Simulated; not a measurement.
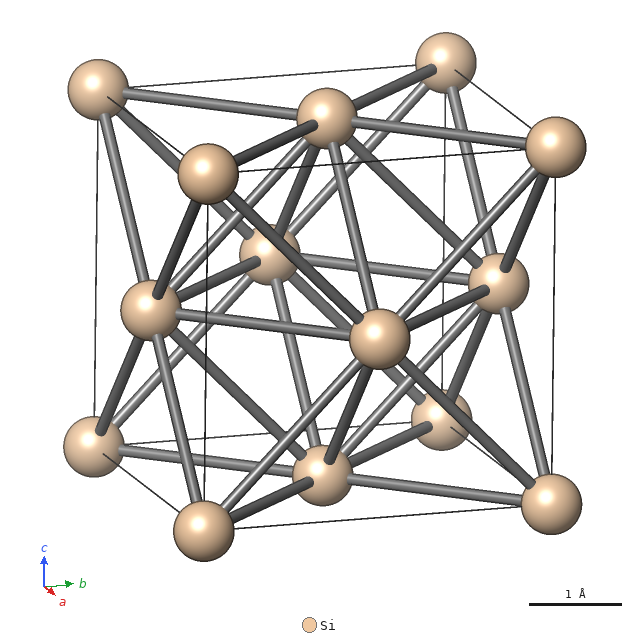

Drawn in the ball-and-stick manner and seen slightly off an axis. The wireframe shows the drawn cell (a repeat of the simulation cell).

Unit-cell dimensions: a = 3.98 Å, b = 3.99 Å, c = 4.07 Å, α = 90.00°, β = 87.82°, γ = 90.00°.

Contacts drawn as bonds: Si–Si up to 3.21 Å (cut-off distances).

Q: How many atoms are there in one cell?

A: 4 (silicon), counting shared atoms by their share.

Q: How do the bonded atoms link up through the crystal?

A: The bonds build a three-dimensional framework.

Q: Which symmetric structure lies closest to this one?

A: Strictly the space group is C2/m (No. 12, within 0.01 Å). It is a distorted form of a face-centred cubic structure, space group Fm-3m (No. 225) within 0.25 Å: face-centred cubic (Cu type).

The structure was taken from a structure listed in the Materials Project. The cell was then strained or its atoms displaced on purpose. The program was used for an electronic-structure calculation on it.

At this level of theory the cell isn't at rest (stretched, at -7 GPa), so its distances can differ from those at equilibrium, the more so the softer the solid.

The PBE single point behind this took 15 s of wall time on one thread (processor not recorded). Command: `dft run input.yaml --threads 1 --pin off --max-ram 1331MiB --backend cpu --events-out ev --progress --plain --runs-dir out`. The program was a development build.
